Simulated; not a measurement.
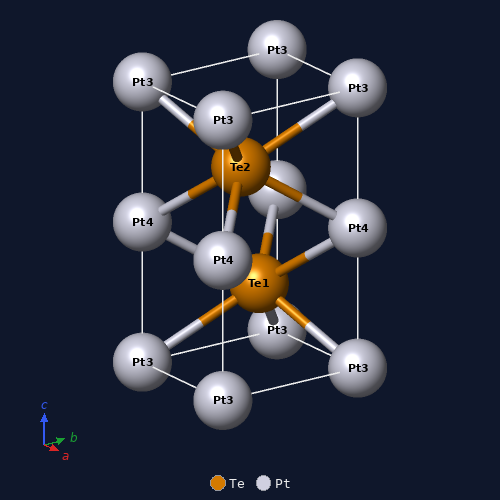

The system is TePt (P6_3/mmc, No. 194; 4 atoms in the cell); the picture shows the reference structure. 
- The energy is mapped over volume and a fixed ferromagnetic moment.
- First axis: volume per atom. Second axis: total spin moment of the cell, held fixed.
- Nothing is relaxed (shape and fractional coordinates fixed).
- The scan uses a 9 × 11 grid.
- Points are written as (first, second).
- Energies: meV/atom, counted from the lowest grid point.
- The moment is held fixed and parallel; antiferromagnetic orders weren't tried.
- Computed with an electronic-structure code, DFT PBEsol, scalar-relativistic, plane waves, PAW. Settings: cutoff 420 eV, k-mesh 12×12×8 in the order of the run's cell vectors, gaussian smearing 0.15 eV.

Its coordinates:

```xyz
4
Lattice="4.2230 0.0000 0.0000 -2.1115 3.6572 0.0000 0.0000 0.0000 5.5414" Properties=species:S:1:pos:R:3 pbc="T T T"
Te    0.0000    2.4381    1.3854
Te    2.1115    1.2191    4.1561
Pt    0.0000    0.0000    0.0000
Pt    0.0000    0.0000    2.7707
```

Range: volume per atom from 18.83 to 23.96 Å³; total spin moment of the cell, held fixed from 0.0 to 1.0 μB.

Q: Predict the map.

A: The lowest grid point is at (21.40 Å³, 0.0 μB). It lies on the edge of the map, which is a mirror line here (the non-magnetic state). The highest grid point, (18.83 Å³, 1.0 μB), lies 225 meV/atom above the lowest.

| second ↓, first → | 18.83 | 19.47 | 20.11 | 20.75 | 21.40 | 22.04 | 22.68 | 23.32 | 23.96 |
| --- | --- | --- | --- | --- | --- | --- | --- | --- | --- |
| 1.0 | 225 | 142 | 88 | 57 | 47 | 53 | 73 | 104 | 145 |
| 0.9 | 214 | 132 | 78 | 48 | 38 | 44 | 64 | 96 | 137 |
| 0.8 | 205 | 123 | 69 | 40 | 30 | 36 | 57 | 89 | 130 |
| 0.7 | 197 | 115 | 62 | 32 | 23 | 29 | 50 | 82 | 124 |
| 0.6 | 190 | 108 | 55 | 26 | 16 | 24 | 44 | 77 | 119 |
| 0.5 | 184 | 103 | 50 | 21 | 11 | 19 | 40 | 72 | 114 |
| 0.4 | 179 | 98 | 45 | 16 | 7 | 15 | 36 | 69 | 111 |
| 0.3 | 175 | 94 | 42 | 13 | 4 | 12 | 33 | 66 | 108 |
| 0.2 | 173 | 92 | 39 | 11 | 2 | 9 | 31 | 64 | 106 |
| 0.1 | 171 | 91 | 38 | 9 | 0 | 8 | 30 | 63 | 105 |
| 0.0 | 171 | 90 | 38 | 9 | 0 | 8 | 29 | 62 | 105 |

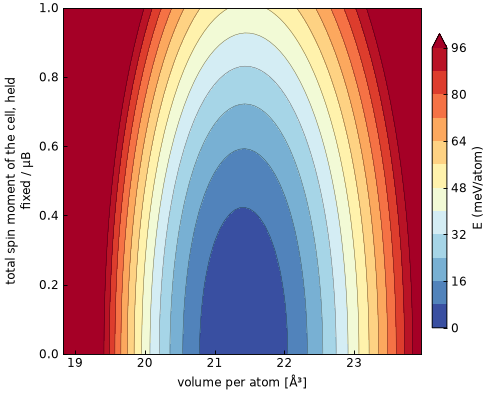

The picture shows filled contours, one colour for all values above the top of the scale. Between grid points the surface is interpolated.

The whole map (99 points run) took 16 min on 4 threads of Arm Neoverse V2, with other jobs on the host.

PAW datasets: the set soft_1.
